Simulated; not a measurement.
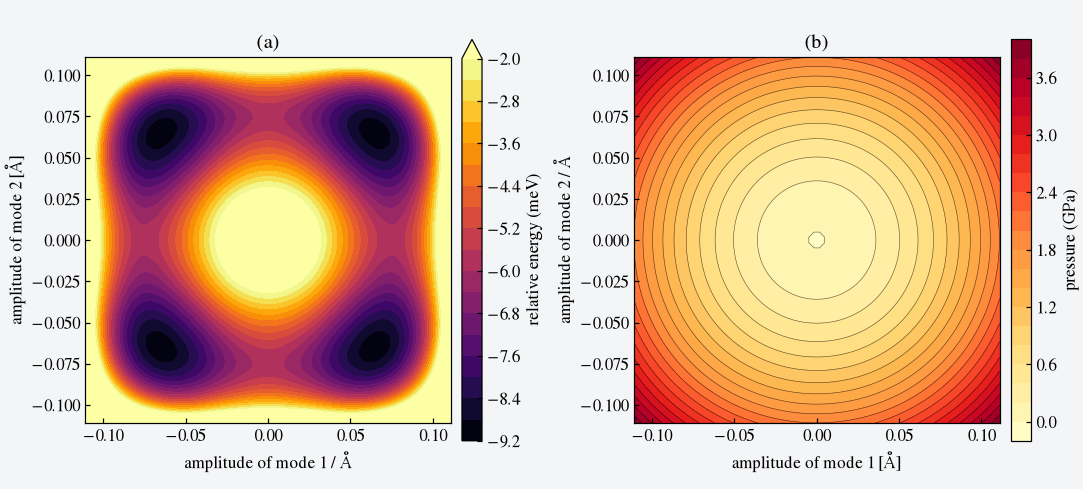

BaTiO₃ (Pm-3m, No. 221; 5 atoms in the cell). The energy is mapped over two normal modes frozen in (zone-centre modes of the 5-atom cell of this scan). First axis: amplitude of mode 1 (167i cm⁻¹), largest displacement. Second axis: amplitude of mode 2 (167i cm⁻¹), largest displacement. Nothing is relaxed (the cell and all other modes fixed). Grid: 9 × 9 points; 15 points were computed and 66 follow by symmetry. Points are written as (first, second). All energies are given in meV per cell relative to the relaxed high-symmetry cell. Theory: DFT PBE+U, scalar-relativistic, plane waves, PAW. Settings: cutoff 520 eV, k-mesh 8×8×8, gaussian smearing 0.05 eV, U_eff Ti 4 eV, no spin polarisation.

Panel (a) is the energy and panel (b) the computed pressure on the same grid.

The picture shows filled contours, one colour for all values above the top of the scale. Between grid points the surface is interpolated.

Question: How does the pressure vary over the map, and what is it at the lowest grid point?

Answer: It runs from 0.00 GPa at (0.000 Å, 0.000 Å) to 3.98 GPa at (−0.111 Å, −0.111 Å). At the lowest grid point, (−0.056 Å, −0.056 Å), it is 0.97 GPa.

```
second ↓, first →  −0.111  −0.083  −0.056  −0.028  0.000  0.028  0.056  0.083  0.111
            0.111    3.98    3.10    2.48    2.12   2.00   2.12   2.48   3.10   3.98
            0.083    3.10    2.21    1.59    1.23   1.11   1.23   1.59   2.21   3.10
            0.056    2.48    1.59    0.97    0.61   0.49   0.61   0.97   1.59   2.48
            0.028    2.12    1.23    0.61    0.24   0.12   0.24   0.61   1.23   2.12
            0.000    2.00    1.11    0.49    0.12   0.00   0.12   0.49   1.11   2.00
           −0.028    2.12    1.23    0.61    0.24   0.12   0.24   0.61   1.23   2.12
           −0.056    2.48    1.59    0.97    0.61   0.49   0.61   0.97   1.59   2.48
           −0.083    3.10    2.21    1.59    1.23   1.11   1.23   1.59   2.21   3.10
           −0.111    3.98    3.10    2.48    2.12   2.00   2.12   2.48   3.10   3.98
```

PAW datasets: the set soft_1.

Time and hardware: the run behind this (5 atoms in its input) needed 8.8 min (wall time) on 2 threads of Arm Neoverse N1. Launch command: `dft run input.yaml --threads 2 --pin off --max-ram 4096MiB --backend cpu --events-out ev --progress --plain --runs-dir out`. The host was shared, and the program was a development build.
